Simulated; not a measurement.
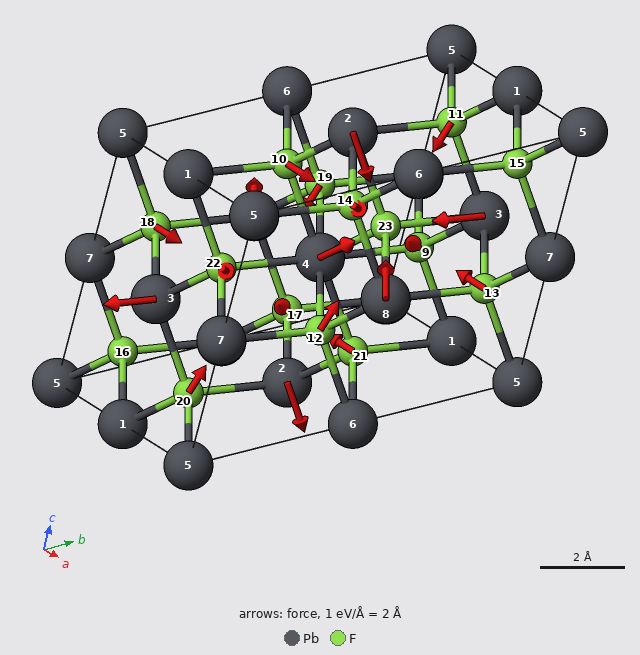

Starting geometry of a defect cell of composition Pb₈F₁₅ (cell charge +1) with the computed forces as red arrows. The picture is a ball-and-stick view of the cell of the calculation, seen slightly off an axis.

Case: F vacancy, atoms relaxed.

These are results of an electronic-structure code, DFT PBEsol, scalar-relativistic, plane waves, PAW, not measurements. (plane-wave cutoff 420 eV; k-point mesh 4 × 4 × 4; occupations gaussian; smearing width 0.05 eV; no spin polarisation; atoms relaxed in a fixed cell; force threshold 0.02 eV/Å; at most 50 steps)

What follows when this structure is relaxed?

It isn't relaxed: the largest force vector, on Pb atoms, is 0.69 eV/Å. The atoms end up moving mostly along the starting forces (cosine between the two patterns 0.97). The largest moves, 0.082 Å, are those of F9, F10, F11, F12, F13 and F14. F10 goes along [1 1 −1]. Largest moves by element: F 0.082 Å, Pb 0.077 Å. The cell doesn't change. Some distances before and after: Pb2–F10 2.554 → 2.481 Å, Pb1–F10 2.554 → 2.604 Å, Pb1–F20 2.554 → 2.592 Å, Pb2–F17 2.554 → 2.544 Å. Bond angles that change, for instance: Pb2–F21–Pb4 109.5° → 115.2°. After 3 accepted moves (4 points after the start) the energy has fallen by 0.301 eV per cell of the calculation. The largest force component goes from 0.43 to 0.0035 eV/Å. The line search rejected the trial step at point 1 of the run, counted from 0.

Limits of the set-up: the periodic images lie only 8.3 Å apart, so the values are limited by the cell's size; the cell is charged, on a uniform background, and energies carry no finite-size correction.

The PBEsol relaxation behind this (23 atoms in its input) needed 71 s (wall time) on 4 threads of Arm Neoverse V2, with a peak memory of 1.4 GiB. The command was `dft run input.yaml --threads 4 --pin off --max-ram 9216MiB --backend cpu --events-out ev --progress --plain --runs-dir out`. The host was shared, and the program was a development build.
